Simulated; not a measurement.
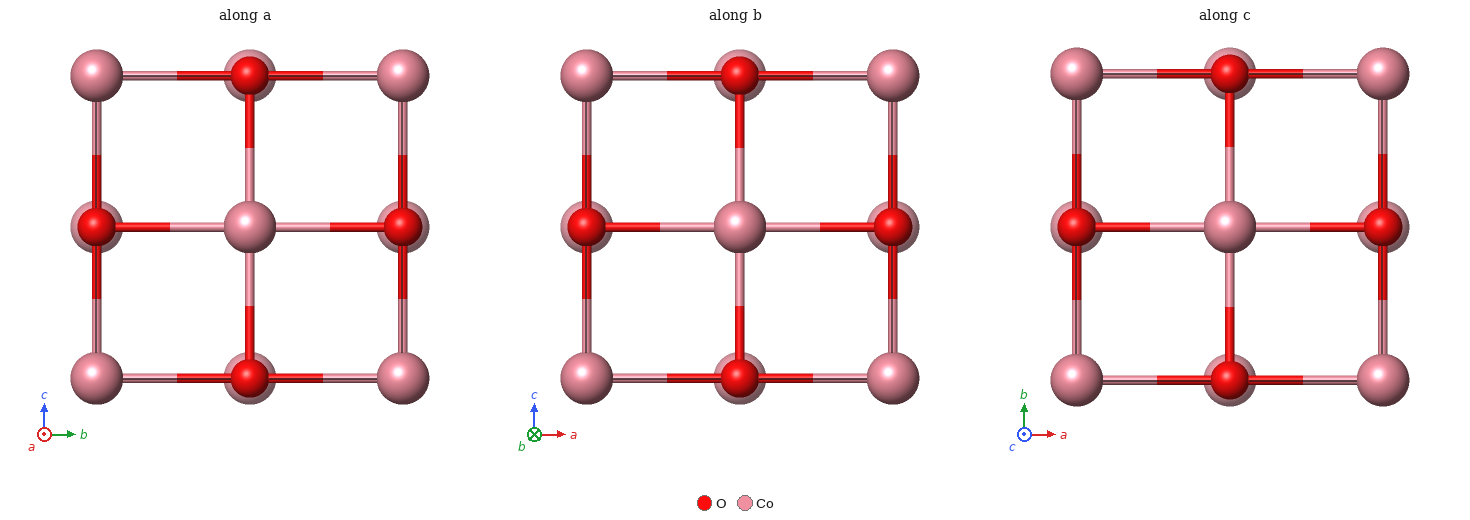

Structure drawing (ball-and-stick), viewed along the a axis, along the b axis and along the c axis. The frame is the drawn cell (a repeat of the simulation cell); atoms at its boundary are shown with their periodic copies.

The box has a = 4.19 Å, b = 4.19 Å, c = 4.14 Å, α = 90.00°, β = 90.00°, γ = 90.00°.

The composition is CoO.

> What surrounds each O atom?

Each O has six Co in an octahedral arrangement at about 2.1 Å.

> In how many dimensions do the bonds extend?

The bonds build a three-dimensional framework.

> Which ideal structure underlies this cell?

Strictly the space group is I4/mmm (No. 139, within 0.01 Å). It is a distorted form of a face-centred cubic structure, space group Fm-3m (No. 225) within 0.25 Å: rock salt (NaCl type).

The structure comes from a structure as deposited in the Crystallography Open Database. The cell was then strained or its atoms displaced on purpose. It was the input of a calculation with the program.

At this level of theory the cell isn't at rest (compressed, at 9 GPa), so its distances can differ from those at equilibrium, the more so the softer the solid.

Run time: a run of the calculation behind this (2 atoms in its input) took 29 s of wall time on one thread of Intel Xeon 6975P-C (Granite Rapids), with a peak memory of 0.7 GiB. Command: `dft run input.yaml --threads 1 --pin off --max-ram 3072MiB --backend cpu --events-out ev --progress --plain --runs-dir out`. The host was shared, and the program was a development build.
